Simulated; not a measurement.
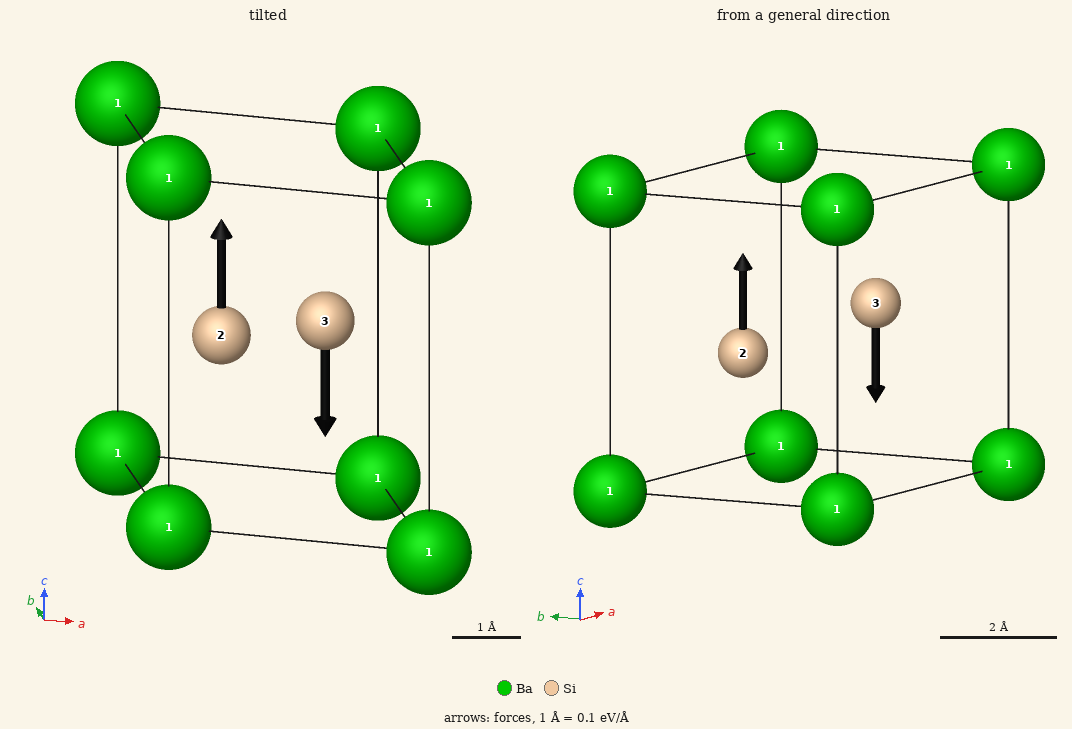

Spheres-only model, viewed slightly off an axis and from a general direction. The box is the simulation cell; atoms on or close to its faces, edges and corners are drawn wherever they repeat. The arrows are the computed forces on the atoms.

System: BaSi$_{2}$. The numbers come from DFT PBE, spin-orbit coupling, plane waves, PAW, using plane-wave cutoff 420 eV, k-mesh 6×6×4, Gaussian smearing of 0.05 eV, no moments seeded, so the run stays non-magnetic, spinor wavefunctions.

Q: Is the structure at a minimum of the energy?

A: No. The atoms still feel forces of up to about 0.14 eV/Å, above a usual threshold of 0.01 to 0.03 eV/Å.

Q: Which atom is furthest from force balance?

A: Si2 and Si3, about 0.14 eV/Å.

The structure comes from a structure based on an entry of the Crystallography Open Database. Earlier steps of the study may have refined or changed the cell and positions. A calculation with the program used it as input.

Run time: the PBE single point with spin-orbit coupling behind this (3 atoms in its input) took 94 s of wall time on 4 threads of Intel Xeon 6975P-C (Granite Rapids), with a peak memory of 1.8 GiB. The host was shared with other jobs. The program was a development build.
